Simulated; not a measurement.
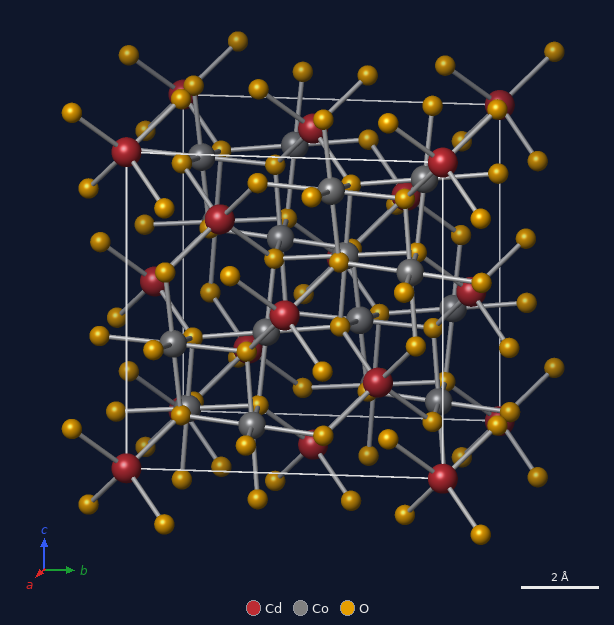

A ball-and-stick rendering, viewed slightly off an axis. The wireframe shows the conventional unit cell. Some neighbours outside the box are added. Cell: a = 8.360 Å, b = 8.360 Å, c = 8.360 Å, α = 90.00°, β = 90.00°, γ = 90.00°.

The solid is CdCo₂O₄. The space group is Fd-3m (No. 227); the lattice is face-centred cubic. The structure type is spinel. The cell holds 56 atoms (8 Cd, 16 Co, 32 O), Z = 8. The neighbours of Cd are four O in a tetrahedral arrangement at about 2.1 Å. Co is coordinated by six O in a distorted octahedral arrangement at about 1.9 Å. Around each O lie three Co and one Cd in a distorted tetrahedral arrangement (about 1.9 Å to Co, 2.1 Å to Cd). The bonds build a three-dimensional framework.

The model was built from a structure listed in the Materials Project. Earlier steps of the study may have refined or changed the cell and positions. The program was used for an electronic-structure calculation on it.

At this level of theory the cell isn't at rest (compressed, at 5 GPa), so its distances can differ from those at equilibrium, the more so the softer the solid.

The PBE single point behind this (14 atoms in its input) took 20 s (wall time) on 2 threads of Arm Neoverse V1, with a peak memory of 0.59 GiB. The command was `dft run input.yaml --threads 2 --pin off --max-ram 3584MiB --backend cpu --events-out ev --progress --plain --runs-dir out`. The host was shared with other jobs. The program was a development build.
